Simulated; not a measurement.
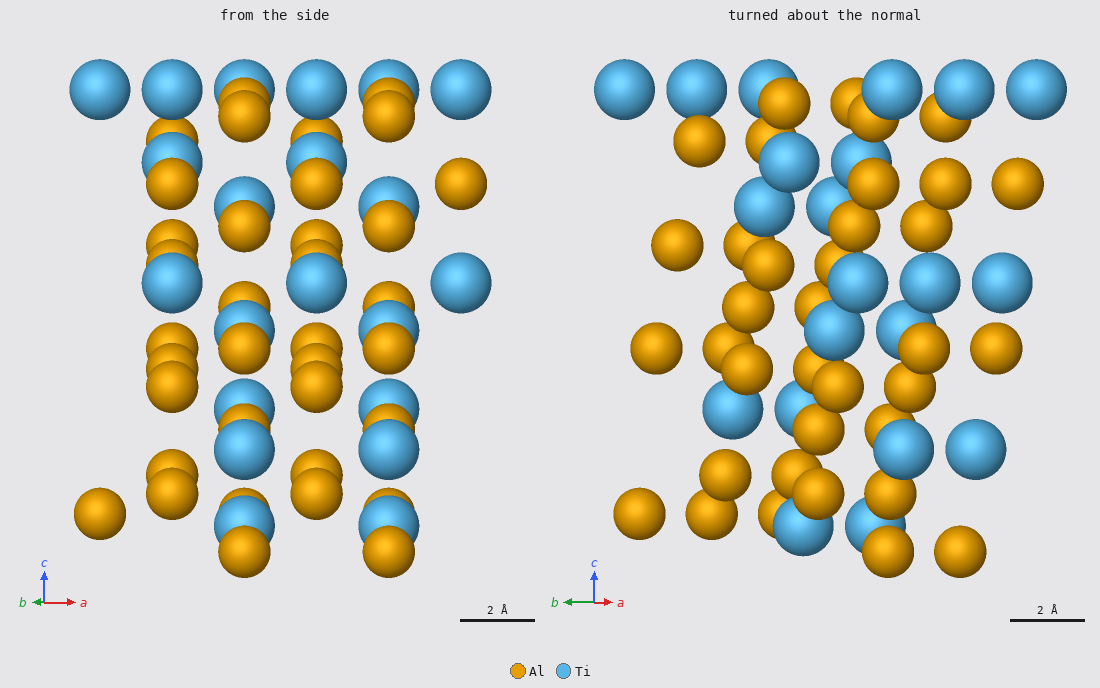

A spheres-only picture of a periodic slab, seen from the side and turned about the normal. The surface normal points up in side views; the vacuum is left out. 2×1 cells are drawn in the plane, with atoms at the edges repeated.

The cell holds 8 Ti, 16 Al. The slab was cut from bulk TiAl2 (Cmmm).

Estimate the thickness.

About 13 Å from the lowest to the highest atom.

Name the surface by its Miller indices.

(0 2 1).

The calculation: DFT PBE, scalar-relativistic, plane waves, PAW, with E_cut = 420 eV, a 9×5×1 mesh of k-points, Gaussian smearing of 0.1 eV, no spin polarisation.

How much energy takes an electron from the Fermi level to the vacuum on each side?

3.47 eV at the top and 4.22 eV at the bottom.

Provenance: a structure based on an entry of the Crystallography Open Database, from which, or from its relaxed cell, a slab was cut. The atoms were relaxed in a fixed cell with DFT PBE, scalar-relativistic, plane waves, PAW.

Run time: the PBE relaxation behind this (24 atoms in its input) took 3.1 min of wall time on 2 threads of AMD EPYC 9R45 (Zen 5), with a peak memory of 2.1 GiB. The host was shared with other jobs. The program was a development build.
